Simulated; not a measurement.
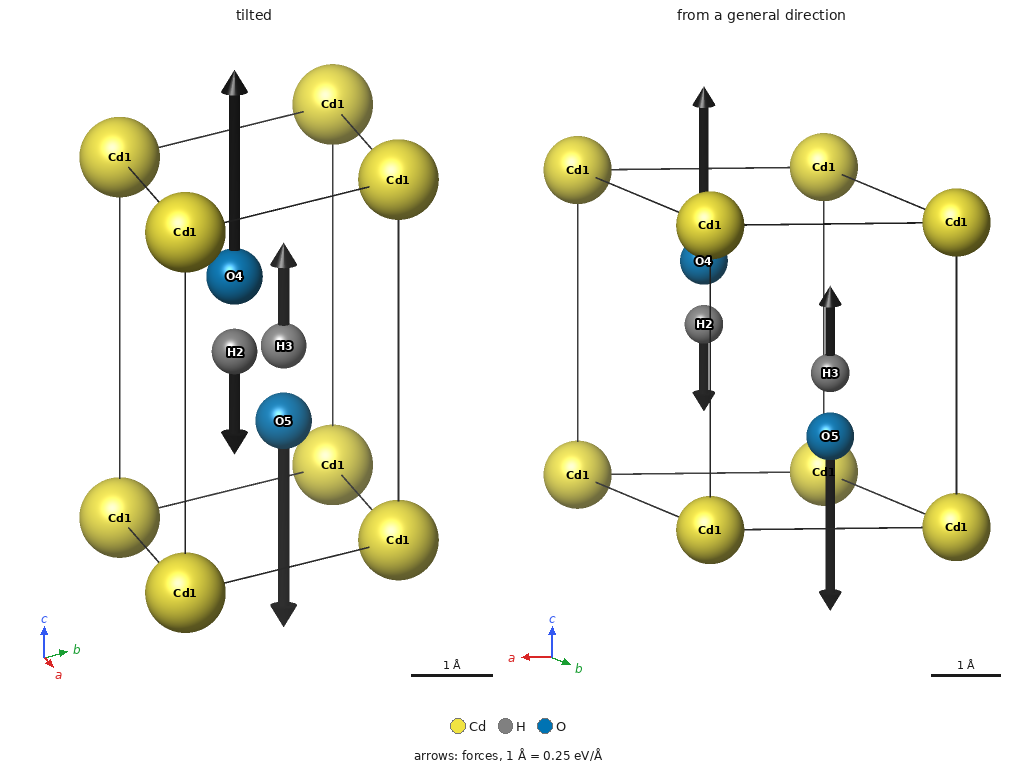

The figure gives a spheres-only picture of the atoms, viewed slightly off an axis and from a general direction. The simulation cell is outlined; an atom on or near a face, edge or corner is repeated at each equivalent position. The arrows are the computed forces on the atoms.

System: CdH$_{2}$O$_{2}$. The numbers come from an electronic-structure code, DFT PBE+D3(BJ), scalar-relativistic, plane waves, PAW, using a 420 eV plane-wave basis, a 9×9×6 grid in reciprocal space, Gaussian smearing of 0.05 eV, no spin polarisation.

Q: Could this be the end point of a relaxation?

A: No. The atoms still feel forces of up to about 0.58 eV/Å, far above a usual threshold of 0.01 to 0.03 eV/Å.

Q: Which atom carries the strongest force?

A: O4 and O5, about 0.58 eV/Å.

The structure comes from a structure listed in the Materials Project. The cell was then strained or its atoms displaced on purpose. An electronic-structure calculation with the program was run on it.

The PBE+D3(BJ) single point behind this (5 atoms in its input) took 3.1 s (wall time) on one thread (processor not recorded). The program was a development build.
